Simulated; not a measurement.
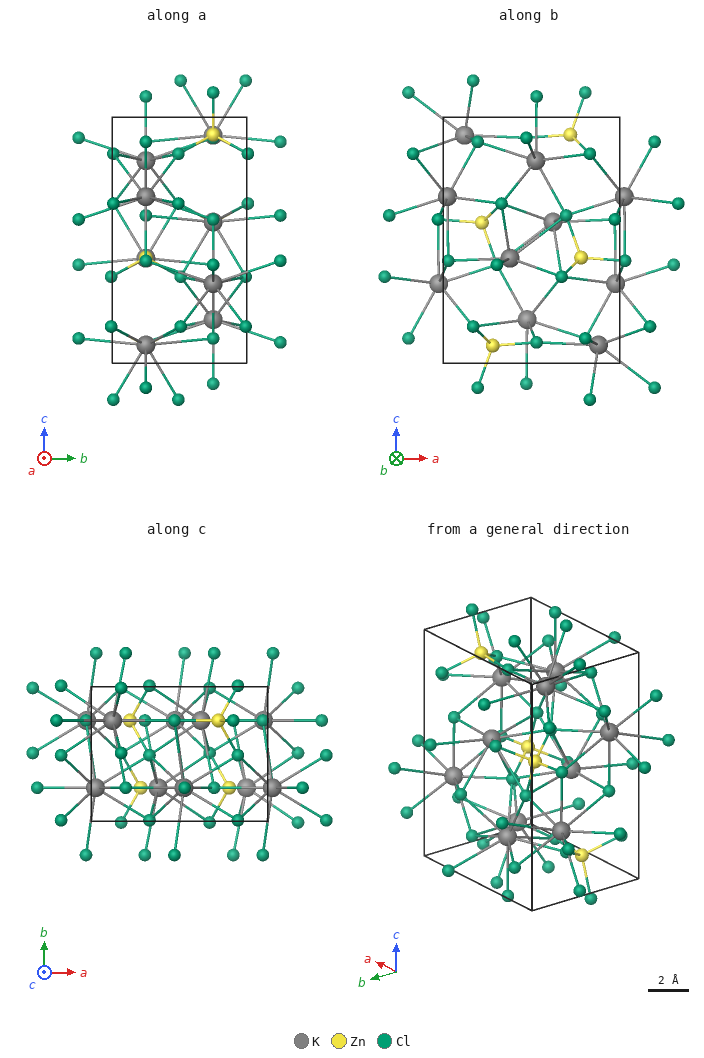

A ball-and-stick rendering, viewed along the a axis, along the b axis, along the c axis and from a general direction. Atoms at the boundary of the conventional unit cell (the box) are drawn once for each face, edge or corner they touch. A few atoms beyond the faces are included.

The box has a = 9.046 Å, b = 6.882 Å, c = 12.579 Å, α = 90.00°, β = 90.00°, γ = 90.00°.

The composition is K₂ZnCl₄.

What are the neighbours of Zn?

Each Zn has four Cl in a distorted tetrahedral arrangement at about 2.3 Å.

Describe the bonded network.

With all bonds counted the structure is a three-dimensional framework. Leaving out the bonds to K, what remains is separate ZnCl4 groups.

The structure was taken from an entry, possibly a prediction, of the Crystallography Open Database. The atoms were relaxed in a fixed cell with the program, DFT, PBE, plane-wave PAW, scalar-relativistic.

Time and hardware: the run behind this (28 atoms in its input) needed 7.2 min of wall time on one thread of Arm Neoverse V2. The host was shared, and the program was a development build.
